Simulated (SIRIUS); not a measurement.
**A series of single points on SnS**

System: SnS (4 atoms in the cell).
Method: Kohn-Sham DFT of a periodic cell, PBEsol, dojo-sr-pbesol-0.4.1-standard, no spin polarisation (SIRIUS 7.12.0).

The 7 runs differ only in the geometry, by an even scaling of the cell at fixed fractional positions. The structure derives from an entry of the Crystallography Open Database.

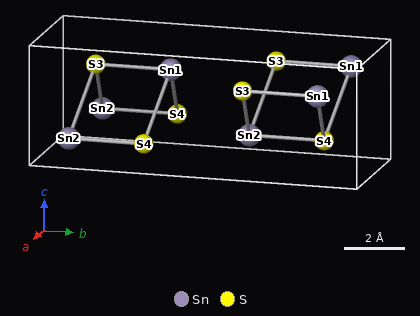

Figure 1. The structure of run 4 (ball-and-stick view of the cell 2 times as large as that of the calculation, set on its symmetry axes, seen slightly off an axis; atoms are numbered from 1 in the order of the input). An atom can appear more than once, as a periodic image.

### Input of run 4
```
{
  "control": {
    "processing_unit": "cpu",
    "verbosity": 2,
    "num_bands_to_print": 29,
    "print_forces": true,
    "print_stress": true
  },
  "parameters": {
    "electronic_structure_method": "pseudopotential",
    "xc_functionals": ["XC_GGA_X_PBE_SOL", "XC_GGA_C_PBE_SOL"],
    "gk_cutoff": 8.5,
    "pw_cutoff": 17.0,
    "ngridk": [7, 7, 7],
    "shiftk": [0, 0, 0],
    "smearing": "fermi_dirac",
    "smearing_width": 0.0018374661,
    "num_bands": 29,
    "num_mag_dims": 0,
    "num_dft_iter": 100,
    "energy_tol": 1e-08,
    "density_tol": 1e-06
  },
  "iterative_solver": {
    "type": "davidson",
    "min_tolerance": 1e-10
  },
  "mixer": {
    "type": "anderson",
    "beta": 0.7,
    "max_history": 8
  },
  "settings": {
    "tol_ne": 1e-10,
    "pseudo_grid_cutoff": 6.5
  },
  "unit_cell": {
    "lattice_vectors": [
      [0.339821615358, -0.940489909428, 0.0],
      [0.339821615358, 0.940489909428, 0.0],
      [0.0, 0.0, 0.684394834787]
    ],
    "lattice_vectors_scale": 11.5333804718,
    "atom_coordinate_units": "lattice",
    "atom_types": ["Sn", "S"],
    "atom_files": {
      "Sn": "Sn.json",
      "S": "S.json"
    },
    "atoms": {
      "Sn": [
        [0.12, 0.88, 0.75],
        [0.88, 0.12, 0.25]
      ],
      "S": [
        [0.349, 0.651, 0.75],
        [0.651, 0.349, 0.25]
      ]
    }
  }
}
```

Command:
```bash
upf_to_json Sn.upf
upf_to_json S.upf
OMP_NUM_THREADS=4 sirius.scf --input=sirius.json --output=out.json --task=0
```

Lattice vectors (Å) and fractional positions of run 4:
```
   2.074000   -5.740000    0.000000
   2.074000    5.740000    0.000000
   0.000000    0.000000    4.177000
Sn  0.120000  0.880000  0.750000
Sn  0.880000  0.120000  0.250000
S   0.349000  0.651000  0.750000
S   0.651000  0.349000  0.250000
```

Run 3 has the same physical settings and fractional positions; its lattice vectors (Å) are:
```
   2.060080   -5.701475    0.000000
   2.060080    5.701475    0.000000
   0.000000    0.000000    4.148966
```

### Results, with one run withheld

| run | volume per atom (Å³) | free energy per atom, from the lowest run given (meV) | pressure (GPa) | gap on the mesh (eV) |
| --- | --- | --- | --- | --- |
| 1 | 23.371 | 0.00 | −0.85 | 0.55 |
| 2 | 23.869 | 4.57 | −2.09 | 0.63 |
| 3 | 24.366 | ? | ? | ? |
| 4 | 24.863 | 24.21 | −4.18 | 0.78 |
| 5 | 25.360 | 38.54 | −5.06 | 0.85 |
| 6 | 25.858 | 55.44 | −5.84 | 0.90 |
| 7 | 26.355 | 74.63 | −6.53 | 0.94 |

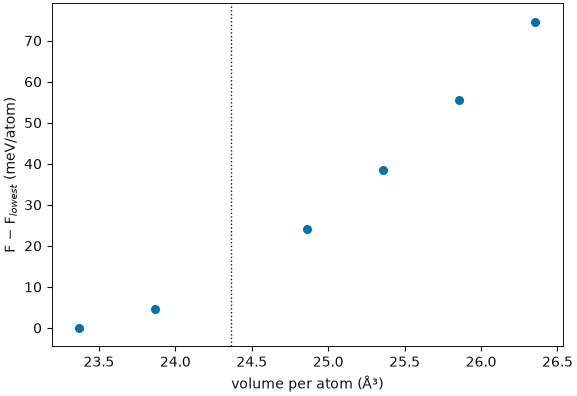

Figure 2. Free energy per atom of the runs given; the dotted line marks run 3.

What should run 3 give?

A cubic polynomial in V^(−2/3) (the Birch–Murnaghan form), fitted to the 6 runs given, misses them by at most 0.01 meV per atom. With x = V^(−2/3) − 0.11725 Å⁻², it reads F = 25.381 − 8456.8 x + 6.7574e+05 x² + 1.1118e+06 x³ (meV per atom). At run 3 it gives 12.77 meV per atom, and the run itself gives 12.77. The slope of the fit gives a pressure −dF/dV of −3.19 GPa there, and the run prints −3.19 GPa. The fit has no minimum inside this range. The gap on the mesh goes, without turning, from 0.55 eV in run 1 to 0.94 eV in run 7; run 3 has 0.71 eV. These are gaps of this functional on this mesh, which can miss the band edges; they aren't the measured gap.

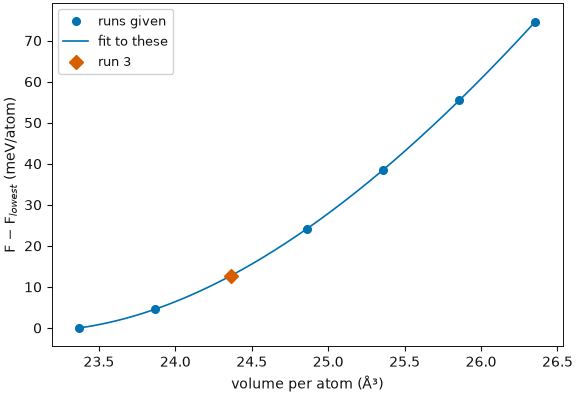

Figure 3. The fit and the withheld run.

### Some lines of the output (run 3)
```
[...]
[find] Total energy                   :    -179.36105162 (Ha),    -358.72210324 (Ry)
[find] Free energy (E-TS)             :    -179.36105219 (Ha),    -358.72210438 (Ry)
[find] band gap (eV)                  :       0.70983976
[find] Efermi                         :       0.31418421
[find] Total energy                   :    -179.36105162 (Ha),    -358.72210325 (Ry)
[find] Free energy (E-TS)             :    -179.36105219 (Ha),    -358.72210439 (Ry)
[find] band gap (eV)                  :       0.70983082
[find] Efermi                         :       0.31418409
[find] band gap (eV)                  :       0.70983109
[find] Efermi                         :       0.31418410
[find] band gap (eV)                  :       0.70983095
[find] Total energy                   :    -179.36105163 (Ha),    -358.72210325 (Ry)
[find] band gap (eV)                  :       0.70983017
[find] Efermi                         :       0.31418413
```

Timing: 7 timed runs behind this (PBEsol single point; inputs of 4 atoms) needed 98 s to 2.8 min of wall time each (median 2.1 min), on 4 threads of Intel Xeon Platinum 8375C (Ice Lake). The hosts were shared, so the times are rough.
